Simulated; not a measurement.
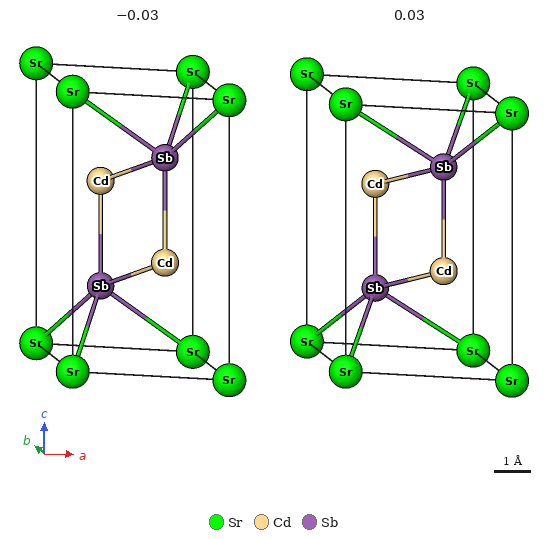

A crystal of SrCd2Sb2 (set up in P-3m1), under biaxial strain in the a–b plane (c and atoms relaxed), with energies (extrapolated to zero smearing) counted from the relaxed crystal, which is the row at zero. The picture shows the first and the last member. The picture is a ball-and-stick view of the cell of the calculation, seen slightly off an axis.

Computed with an electronic-structure code: DFT PBEsol, scalar-relativistic, plane waves, PAW. (plane-wave cutoff 420 eV; k-point mesh 12 × 12 × 6; occupations gaussian; smearing width 0.1 eV; no spin polarisation; force threshold 0.008 eV/Å)

```csv
strain,energy (meV/atom),a (Å),c (Å)
−0.03,16.49,4.560,7.914
−0.02,7.09,4.607,7.854
−0.01,1.68,4.654,7.794
0.0,0.00,4.701,7.735
0.01,?,?,?
0.02,6.34,4.795,7.615
0.03,14.01,4.842,7.555
```

> Estimate the missing row from the others, and compare with the calculation.

A parabola through three neighbouring rows (0.0, 0.02, 0.03) gives, with Lagrange weights, (0.3333)(0.00) + (1.0000)(6.34) + (−0.3333)(14.01) = 1.67 meV/atom. The calculation gives 1.64 meV/atom (a = 4.748 Å, c = 7.674 Å). The estimate is 0.03 meV/atom too high. From the first member to the last: Cd–Sb 2.816 → 2.921 Å, Sb–Sr 3.290 → 3.370 Å, Cd–Sb 2.967 → 2.944 Å.

The whole series:

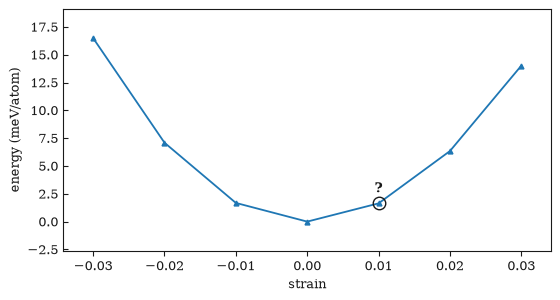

Whether another phase lies lower wasn't checked.

Wall-clock times with 5 atoms in the input, where recorded: PBEsol single point, 43 s on one thread of Arm Neoverse V1; PBEsol cell relaxation (6 runs), 42 to 50 s each on one thread of AMD EPYC 9R45 (Zen 5). Launch command: `dft run input.yaml --threads 1 --pin off --max-ram 2560MiB --backend cpu --events-out ev --progress --plain --runs-dir out`. The times give a sense of scale, and aren't a controlled comparison. The hosts were shared, and the program was a development build.
